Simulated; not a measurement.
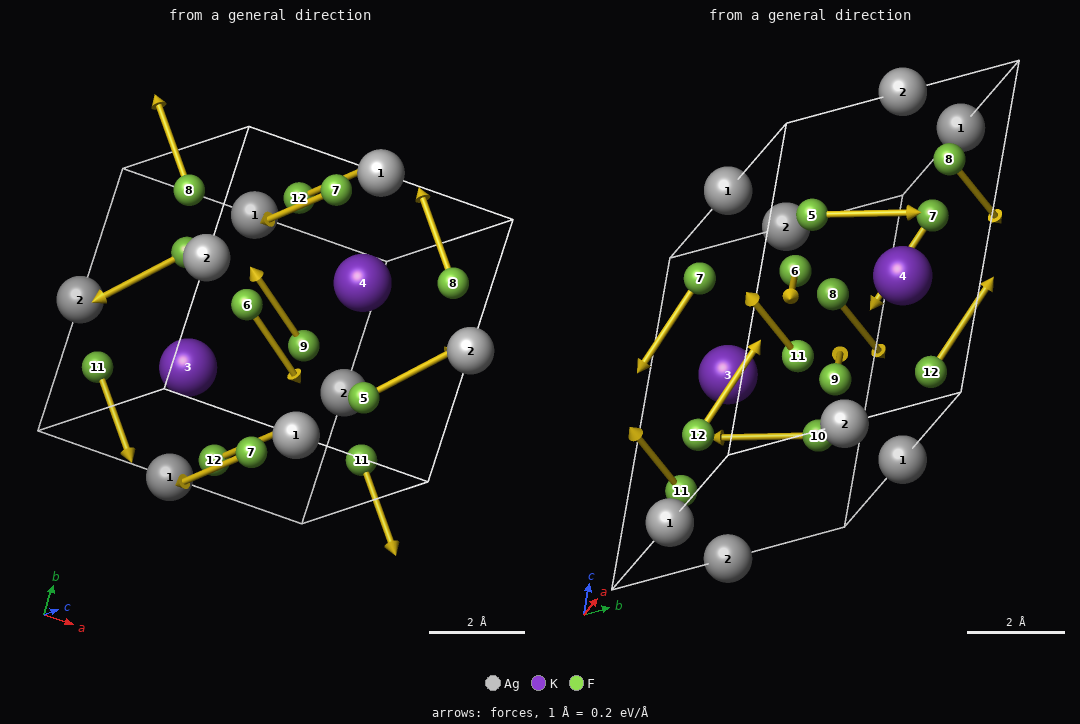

The figure gives a spheres-only picture of the atoms, viewed from two general directions. Atoms at the boundary of the simulation cell (the box) are drawn once for each face, edge or corner they touch. The arrows are the computed forces on the atoms.

System: KAgF$_{4}$. Theory: DFT, PAW plane waves, PBE. Numerical settings: plane-wave cutoff 420 eV, a 5×5×5 sampling of the Brillouin zone, Fermi-Dirac smearing of 0.1 eV, no spin polarisation.

Are the forces small enough to call this converged?

Answer. No. The atoms still feel forces of up to about 0.41 eV/Å, far above a usual threshold of 0.01 to 0.03 eV/Å.

About the cell: it is a structure as deposited in the Crystallography Open Database, scaled to 102.5 % of the listed volume, and it is unrelaxed. An electronic-structure calculation with the program was run on it.

Timing: the run behind this (12 atoms in its input) took 2.5 min on one thread (processor not recorded). The program was a development build.
